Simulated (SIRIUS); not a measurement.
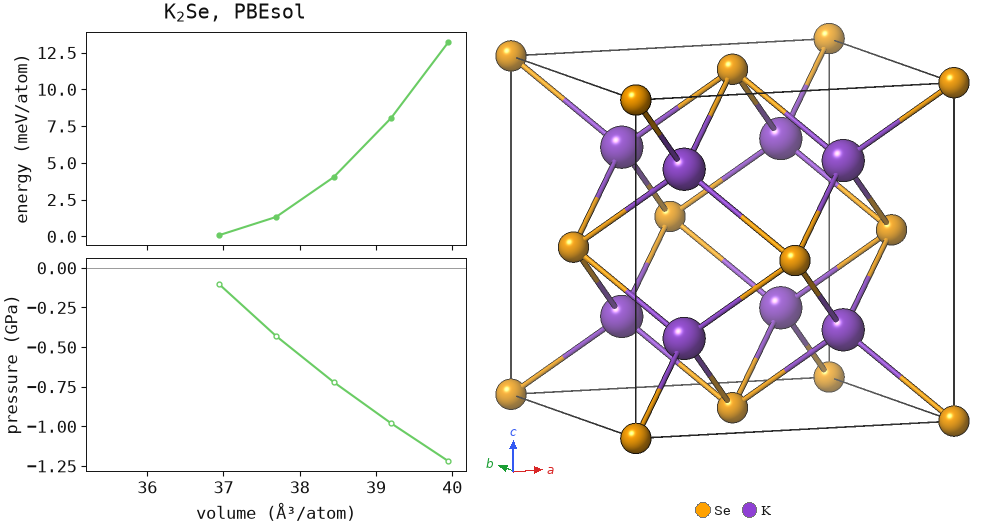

The picture above shows the energy and pressure against volume for K₂Se, space group Fm-3m (No. 225). The conventional cell is drawn beside the plot.

Starting cell:
```
Se K
1.0
     0.00000    3.83800    3.83800
     3.83800    0.00000    3.83800
     3.83800    3.83800    0.00000
Se K
1 2
Direct
  0.00000 0.00000 0.00000
  0.75000 0.75000 0.75000
  0.25000 0.25000 0.25000
```

How it was computed, with SIRIUS 7.12.0: plane-wave DFT, no spin polarisation; energies at scaled volumes of the given cell, shape and fractions fixed, counted from the fit's minimum, third-order Birch-Murnaghan fit. Level: PBEsol.

k mesh 6×6×6; occupations Fermi–Dirac; smearing width 0.05 eV; potentials dojo sr pbesol 0.4.1 standard; wave cutoff 1177 eV; density cutoff 4707 eV.

The points at volume 35.43 Å³/atom and 36.18 Å³/atom are left out of the plot. What values does the calculation give there?

```
volume (Å³/atom)  energy (meV/atom)  pressure (GPa)
           35.43               2.65            0.67
           36.18               0.45            0.26
```

Time and hardware: the PBEsol equation of state behind this (3 atoms in its input) took 12 min (wall time) on 4 threads of Intel Xeon Platinum 8259CL (Skylake/Cascade Lake). The host was shared, so the time is rough.
